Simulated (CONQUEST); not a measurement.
**BaO2: 7 runs along one coordinate**

System: BaO2 (I4/mmm, 6 atoms in the cell).
Method: Kohn-Sham DFT of a periodic cell, PBE, PseudoDojo NC PBE, no spin polarisation (CONQUEST 1.3).

The 7 runs differ only in the geometry, by an even scaling of the cell at fixed fractional positions. The structure derives from an entry of the Crystallography Open Database.

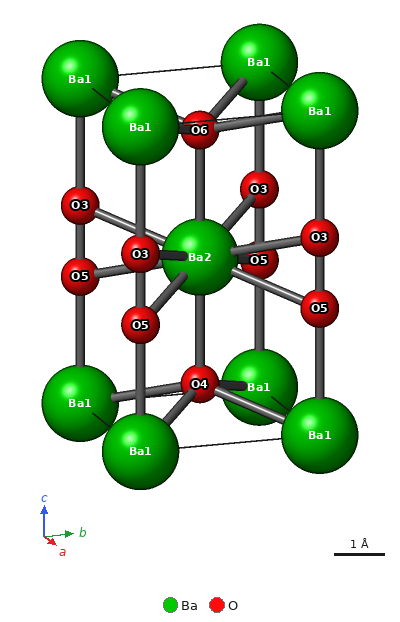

Figure 1. The structure of run 4 (ball-and-stick view of the cell of the calculation, seen slightly off an axis; atoms are numbered from 1 in the order of the input).

### Input of run 4
```
IO.Title BaO2
IO.Coordinates coords.dat
IO.FractionalAtomicCoords T
IO.Iprint 2
IO.Iprint_init 1
General.NumberOfSpecies 2
General.PseudopotentialType hamann
AtomMove.TypeOfRun static
AtomMove.FullStress T
Grid.PointsAlongX 40
Grid.PointsAlongY 40
Grid.PointsAlongZ 72
DM.SolutionMethod diagon
Diag.MPMesh T
Diag.GammaCentred T
Diag.MPMeshX 7
Diag.MPMeshY 7
Diag.MPMeshZ 4
Diag.kT 0.00183747
minE.SCTolerance 1e-6
SC.MaxIters 100
IO.AtomChargeOutput T
%block ChemicalSpeciesLabel
1 137.330 Ba
2 16.000 O
%endblock
```

Command:
```bash
OMP_NUM_THREADS=1 Conquest
```

Lattice vectors (Å) and fractional positions of run 4:
```
   3.801600    0.000000    0.000000
   0.000000    3.801600    0.000000
   0.000000    0.000000    6.778600
Ba  0.000000  0.000000  0.000000
Ba  0.500000  0.500000  0.500000
O   0.000000  0.000000  0.609300
O   0.500000  0.500000  0.109300
O   0.000000  0.000000  0.390700
O   0.500000  0.500000  0.890700
```

Run 2 has the same physical settings and fractional positions; its lattice vectors (Å) are:
```
   3.750221    0.000000    0.000000
   0.000000    3.750221    0.000000
   0.000000    0.000000    6.686986
```

### Results, with one run withheld

```csv
run,volume per atom (Å³),"free energy per atom, from the lowest run given (meV)",pressure (GPa),gap on the mesh (eV)
1,15.348,70.14,13.00,1.95
2,15.674,?,?,?
3,16.001,28.92,7.52,2.03
4,16.328,15.72,5.61,2.07
5,16.654,6.58,3.41,2.10
6,16.981,1.38,1.66,2.13
7,17.307,0.00,−0.17,2.16
```

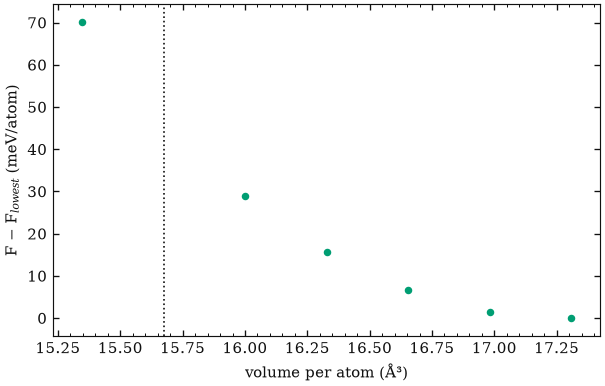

Figure 2. Free energy per atom of the runs given; the dotted line marks run 2.

Estimate the energy of run 2 from the others.

A cubic polynomial in V^(−2/3) (the Birch–Murnaghan form), fitted to the 6 runs given, misses them by at most 0.10 meV per atom. With x = V^(−2/3) − 0.15482 Å⁻², it reads F = 12.781 + 4872.8 x + 4.5813e+05 x² − 9.3352e+05 x³ (meV per atom). At run 2 it gives 47.05 meV per atom, and the run itself gives 46.79. The slope of the fit gives a pressure −dF/dV of 10.06 GPa there, and the run prints 10.12 GPa. The two needn't agree exactly: the fit is approximate, and the printed stress carries an error of its own. The fit has its minimum at 17.285 Å³ per atom, where V d²F/dV² gives 87.2 GPa. Cell shape and fractional positions are held, so this is the stiffness under even scaling; the relaxed bulk modulus wasn't computed. The gap on the mesh goes, without turning, from 1.95 eV in run 1 to 2.16 eV in run 7; run 2 has 1.99 eV. These are gaps of this functional on this mesh, which can miss the band edges; they aren't the measured gap.

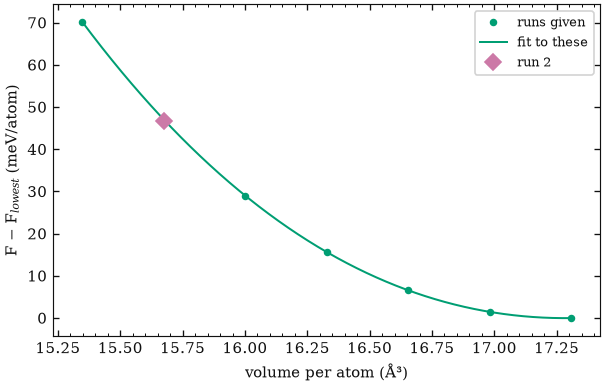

Figure 3. The fit and the withheld run.

### Some lines of the output (run 2)
```
[...]
      Using Fermi-Dirac smearing
          DFT Total Energy                 :      -122.258104190953787 Ha
          DFT Total Energy                 :      -122.348742982862149 Ha
          DFT Total Energy                 :      -122.364804733088135 Ha
          DFT Total Energy                 :      -122.367413884597227 Ha
          DFT Total Energy                 :      -122.367523041311543 Ha
          DFT Total Energy                 :      -122.367523057506446 Ha
          DFT Total Energy                 :      -122.367523613083648 Ha
          DFT Total Energy                 :      -122.367523616191690 Ha
      |* DFT total energy        =      -122.367523616191690 Ha
    force: Average pressure:     10.11696360 GPa
```

Notes: With a small basis of atomic orbitals these values can differ much from converged plane-wave results.

Run times: 7 timed runs behind this (PBE equation of state) needed 1.7 to 2.2 min of wall time each (median 2 min), on one thread of Intel Xeon 6975P-C (Granite Rapids). The hosts were shared with other jobs.
